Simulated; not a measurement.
Consider GeSe.

Input

```
crystal:
  lattice:
    - [10.6441713128, 0.0, 0.0]
    - [0.0, 3.7683720496, 0.0]
    - [0.0, 0.0, 4.3208035542]
  atoms:
    - { symbol: Se, position: [0.148, 0.25, 0.503] }
    - { symbol: Se, position: [0.648, 0.25, 0.997] }
    - { symbol: Se, position: [0.352, 0.75, 0.003] }
    - { symbol: Se, position: [0.852, 0.75, 0.497] }
    - { symbol: Ge, position: [0.879, 0.25, 0.106] }
    - { symbol: Ge, position: [0.379, 0.25, 0.394] }
    - { symbol: Ge, position: [0.621, 0.75, 0.606] }
    - { symbol: Ge, position: [0.121, 0.75, 0.894] }
hamiltonian:
  xc: pbe
  pseudopotentials: { kind: paw, core: large }
kpoints:
  mp_grid: { grid: [3, 7, 6] }
scf:
  occupations: { method: fermi_dirac, width: 0.05 }
output:
  forces: true
  stress: true
  eigenvalues: true
  write_density: true
  write_potential: true
  elf: true
  volumetric_format: npy
```

Launched as:

```sh
dft run input.yaml --threads 2 --pin off --max-ram 5120MiB --backend cpu --events-out ev --progress --plain --runs-dir out
```

Below, planes, directions and counts refer to the conventional cell (a = 10.64 Å, b = 3.77 Å, c = 4.32 Å, α = 90.00°, β = 90.00°, γ = 90.00°).

Space group Pnma; not relaxed (largest force 0.5 eV/Å); computed pressure about 6 GPa in this cell.

All numbers below come from Kohn-Sham DFT of a periodic cell, PBE, built-in PAW large core.

### What will maps of the valence pseudo-density and electron localisation function show?

Ge–Se (2.50 Å): the density is about 0.5 e/Å³ at the midpoint, with its minimum of 0.44 e/Å³ about 1.1 Å from Ge; the ELF is about 0.70 at the midpoint.

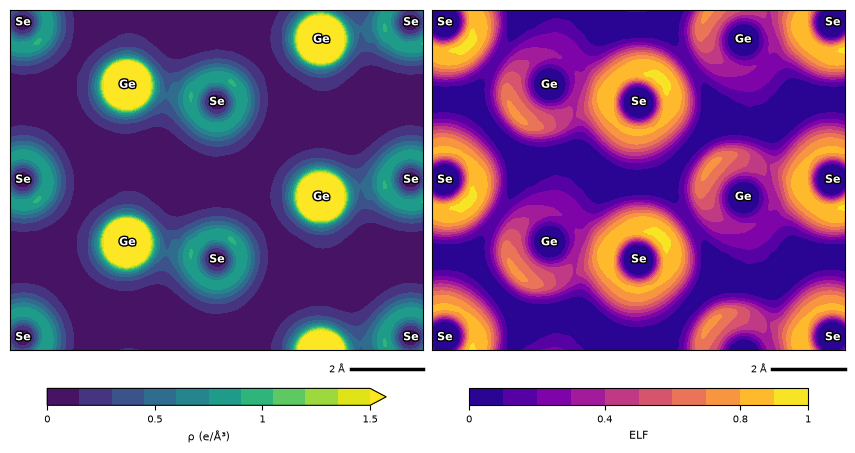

Computed valence pseudo-density and electron localisation function on the (010) plane of the conventional cell, in this order. 

In a PAW calculation such maps are meaningful between the atoms, not at the nuclei.

The PBE single point behind this (8 atoms in its input) needed 14 s of wall time on 2 threads of Arm Neoverse V1, with a peak memory of 0.53 GiB. The host was shared, and the program was a development build.
